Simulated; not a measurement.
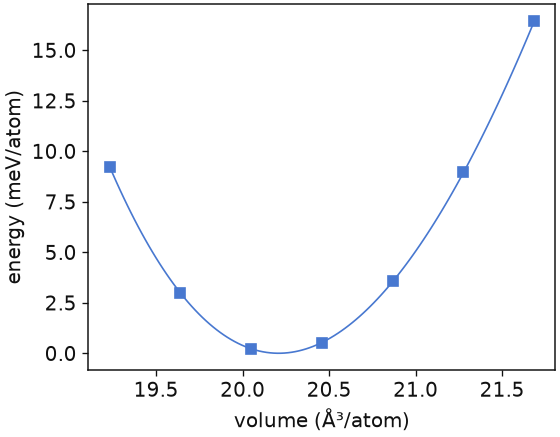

Plotted: energy against volume for AgCl, space group Fm-3m (No. 225).

Structure:
```cif
data_structure
_symmetry_space_group_name_H-M 'P 1'
_symmetry_Int_Tables_number 1
_cell_length_a 3.8679
_cell_length_b 3.8679
_cell_length_c 3.8679
_cell_angle_alpha 60.000
_cell_angle_beta 60.000
_cell_angle_gamma 60.000
_cell_volume 40.92
loop_
_atom_site_label
_atom_site_type_symbol
_atom_site_fract_x
_atom_site_fract_y
_atom_site_fract_z
_atom_site_occupancy
Ag1 Ag 0.00000 0.00000 0.00000 1
Cl1 Cl 0.50000 0.50000 0.50000 1
```

Calculation: plane-wave DFT, no spin polarisation; energies at scaled volumes of the given cell, shape and fractions fixed, counted from the fit's minimum, third-order Birch-Murnaghan fit. Level: PBEsol.

```tsv
setting	value
k mesh	8×8×8
occupations	Fermi–Dirac
smearing width	0.05 eV
potentials	built-in PAW
wave cutoff	420 eV
density cutoff	1680 eV
```

This calculation gives: equilibrium volume 20.21 Å³/atom and bulk modulus 56.5 GPa.

Now the level changes from PBEsol to r2SCAN. The second calculation uses wave cutoff 500.0 eV. How do these quantities change?

The equilibrium volume rises from 20.21 to 21.31 Å³/atom (+5.4 %) and the bulk modulus falls from 56.5 to 50.4 GPa (−11 %).

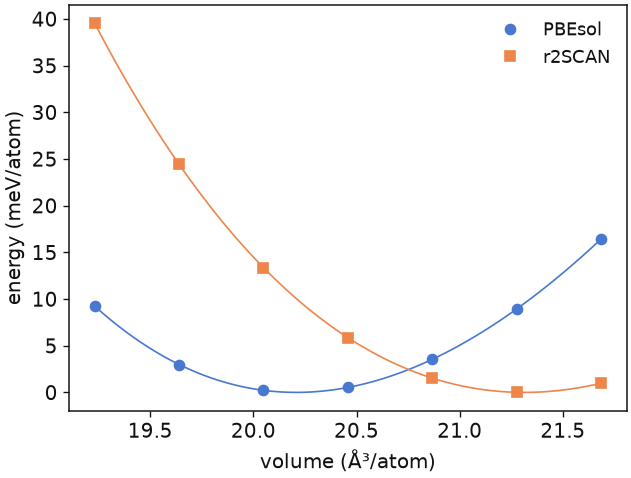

The two results together.

V0 and the bulk modulus come from third-order Birch–Murnaghan fits.

Wall time of the runs with 2 atoms in the input: PBEsol single point (7 runs), 1.1 to 1.6 s each; r2SCAN single point (7 runs), 2.3 to 3 s each; PBEsol equation of state, 9.3 s; r2SCAN equation of state, 18 s. They ran on 2 threads of Intel Xeon Platinum 8259CL (Skylake/Cascade Lake). This isn't a like-for-like benchmark. The hosts were shared with other jobs. The program was a development build.
